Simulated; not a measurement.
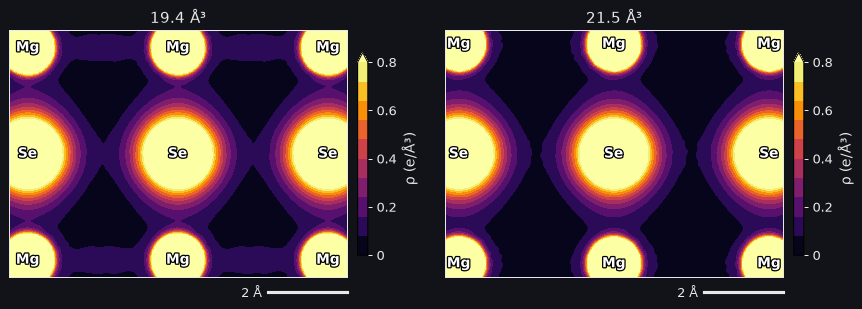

MgSe. The valence charge density (pseudo) of cells scaled evenly to different volumes (given per atom above each panel), on the (011̄) plane of each (indices in the axes of the cell below), at one length scale and on one colour scale.

Computed with Kohn-Sham DFT of a periodic cell, PBE0, built-in PAW.

The density is the valence pseudo-density of a PAW calculation; it isn't the true density close to the nuclei.

The largest cell:

```
CELL_PARAMETERS angstrom
0.00000 2.77895 2.77895
2.77895 0.00000 2.77895
2.77895 2.77895 0.00000
ATOMIC_POSITIONS crystal
Se 0.50000 0.50000 0.50000
Mg 0.00000 0.00000 0.00000
```

| volume (Å³/atom) | Mg–Se contact in the plane (Å) | ρ at its midpoint (e/Å³) | pressure (GPa) | gap on the mesh (eV) | 
| --- | --- | --- | --- | --- |
| 19.44 | 2.689 | 0.274 | 4.1 | 3.47 | 
| 20.25 | 2.726 | ? | ? | ? | 
| 21.46 | 2.779 | 0.239 | −2.7 | 3.27 | 

Q: Estimate the missing row, and compare with the calculation.

A: Over the known rows ln ρ falls by 1.52 per Å of Mg–Se distance (the line through the two), which gives 0.259 e/Å³ at 2.726 Å; the calculation gives 0.259 e/Å³. For the pressure, a straight line in volume between the neighbouring rows gives 1.4 GPa; the calculation gives 1.0, lower because pressure rises ever faster on compression. For the gap on the mesh, a straight line in volume between the neighbouring rows gives 3.39 eV; the calculation gives 3.39.

Run times: 3 timed runs behind this (PBE0 single point; inputs of 2 atoms) needed 6.7 to 9 s of wall time each, on 2 threads of AMD EPYC 7R43 (Zen 3). Launch command: `dft run input.yaml --threads 2 --pin off --max-ram 5632MiB --backend cpu --events-out ev --progress --plain --runs-dir out`. The hosts were shared, so the times are rough. The program was a development build.
